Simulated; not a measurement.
A series of calculations on ScPt

**1. Relaxation**

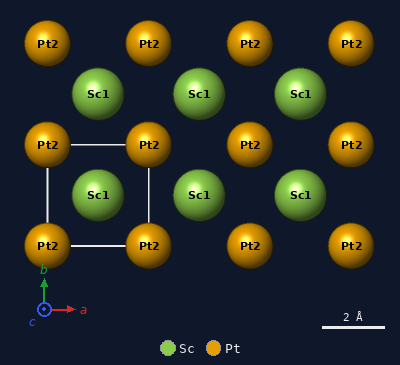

This is the input geometry for a relaxation of a crystal of ScPt (set up in Pm-3m). A spheres-only model of the cell of the calculation, repeated 3 × 2 × 1 with one cell outlined, seen along the c axis.

All numbers below come from DFT r2SCAN, scalar-relativistic, plane waves, PAW.

Input
```yaml
crystal:
  lattice:
    - [3.27, 0.0, 0.0]
    - [0.0, 3.27, 0.0]
    - [0.0, 0.0, 3.27]
  atoms:
    - { symbol: Sc, position: [0.5, 0.5, 0.5] }
    - { symbol: Pt, position: [0.0, 0.0, 0.0] }
basis:
  ecutwfc: 500
kpoints:
  mp_grid: { grid: [14, 14, 14] }
hamiltonian:
  xc: r2scan
scf:
  occupations: { method: gaussian, width: 0.1 }
output:
  forces: true
  stress: true
  eigenvalues: true
relax:
  adjacent_minimum: "off"
  f_tol: 0.005
  max_steps: 80
  cell: { stress_tol: 0.05 }
```

> What does the optimiser find from here?

No atom moves by more than 0.005 Å relative to the cell. The drawn cell changes as follows: a = b = c 3.270 → 3.284 Å (+0.4 %); the volume changes by +1.3 %. Some distances before and after: Sc1–Sc1 3.270 → 3.284 Å, Sc1–Pt2 2.832 → 2.844 Å. The space group stays Pm-3m (No. 221). The energy falls by 1.5 meV per atom in 2 accepted moves (4 points after the start). All forces vanish by symmetry, so only the cell relaxes. The pressure goes from 2.05 to 0.00 GPa. The line search rejected the trial step at point 1 of the run, counted from 0. The SCF was repeated once at an unchanged geometry on a basis and grid sized afresh for the cell, which shifted the energy by 0.1 meV per atom at most.

**2. Relaxation**

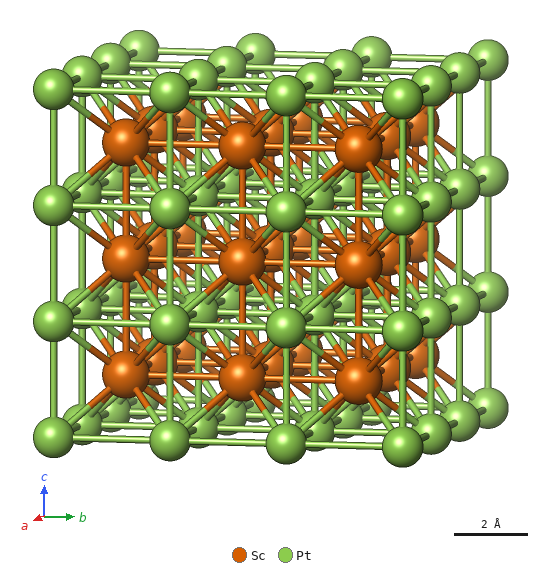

Crystalline ScPt (set up in P4/mmm), before the relaxation. The picture is a ball-and-stick view of the cell of the calculation, repeated 3 × 3 × 3 with one cell outlined, seen slightly off an axis.

Case: uniaxial strain along c of -2.0 %; a, b and atoms relaxed.

Theory: DFT r2SCAN, scalar-relativistic, plane waves, PAW.

Input file:
```yaml
crystal:
  lattice:
    - [3.3008086917, 0.0, 0.0]
    - [0.0, 3.3008086917, 0.0]
    - [0.0, 0.0, 3.2186990228]
  atoms:
    - { symbol: Sc, position: [0.5, 0.5, 0.5] }
    - { symbol: Pt, position: [0.0, 0.0, 0.0] }
basis:
  ecutwfc: 500
kpoints:
  mp_grid: { grid: [12, 12, 12] }
hamiltonian:
  xc: r2scan
scf:
  occupations: { method: gaussian, width: 0.1 }
output:
  forces: true
  stress: true
  eigenvalues: true
relax:
  adjacent_minimum: "off"
  f_tol: 0.008
  max_steps: 40
  cell: { stress_tol: 0.05, fix: [c, angles] }
```

Where does the relaxation end?

Answer. The energy falls by 1.6 meV per cell of the calculation in 1 accepted move (3 points after the start). All forces vanish by symmetry, so only the cell relaxes. The pressure goes from 1.67 to 0.13 GPa. The line search rejected the trial step at point 1 of the run, counted from 0. At 1 point the geometry stayed and the basis and grid were re-selected for the new cell (energy shift of 0.2 meV per cell of the calculation at most each time). No atom moves by more than 0.005 Å relative to the cell. The volume changes by +1.0 %, with a = b 3.301 → 3.317 Å (+0.5 %), c unchanged at 3.219 Å. Some distances before and after: Pt2–Pt2 3.301 → 3.317 Å, Sc1–Sc1 3.301 → 3.317 Å, Sc1–Pt2 2.835 → 2.844 Å.

**3. A change**

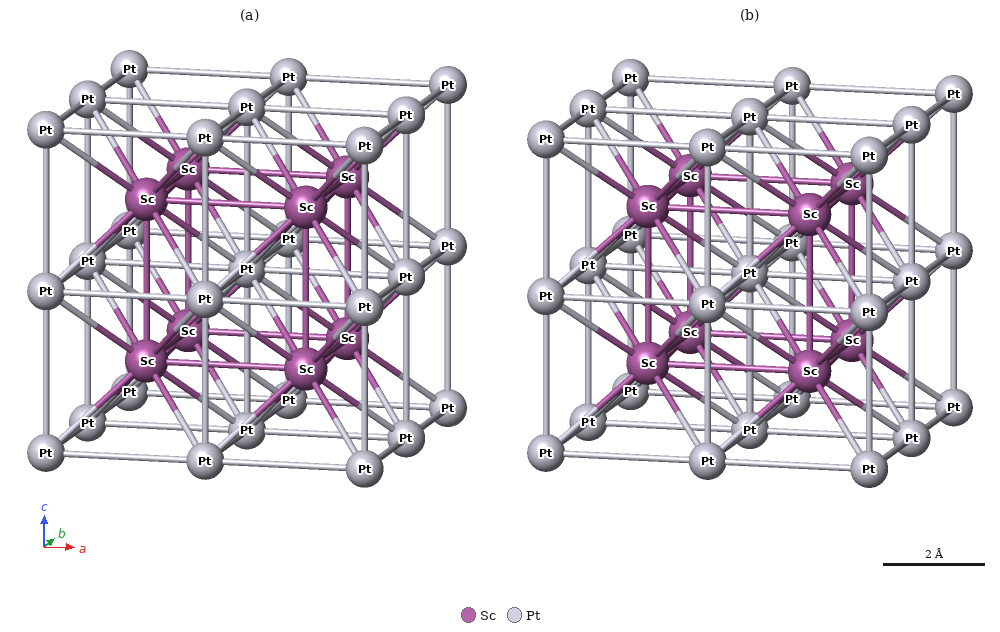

Left: crystalline ScPt (set up in Pm-3m). Right: the same structure after one change, at the same scale. Style: ball-and-stick. Shown: the cell of the calculation, repeated 2 × 2 × 2 with one cell outlined, slightly off an axis.

Method: DFT r2SCAN, scalar-relativistic, plane waves, PAW. Set-up: plane-wave cutoff 500 eV; k-point mesh 12 × 12 × 12; occupations gaussian; smearing width 0.1 eV; no spin polarisation.

Which change leads from the left to the right?

Uniaxial strain along c, −3.0 %, is applied. The a and b axes and the atoms are relaxed.

How do the computed properties respond?

The energy changes by less than 1 meV per atom. The pressure goes from 0.2 to 0.1 GPa. The principal stresses (compression positive) are 0.4 GPa along c and none across it. The drawn cell changes as follows: a = b 3.284 → 3.333 Å (+1.5 %), c 3.284 → 3.186 Å (−3.0 %); the volume changes by −0.1 %. No atom moves by more than 0.005 Å relative to the cell. Some distances before and after: Sc–Sc 3.284 → 3.186 to 3.333 Å, Pt–Pt 3.284 → 3.186 to 3.333 Å. The space group (tolerance 0.01 Å) goes from Pm-3m (No. 221) to P4/mmm (No. 123).

Wall time of the runs with 2 atoms in the input, where recorded: r2SCAN single point, 4.1 s; r2SCAN cell relaxation (3 runs), 38 to 44 s each. They ran on one thread of Arm Neoverse V2 (where recorded). Each time covers all that its run computed. Some hosts were shared, and the program was a development build.
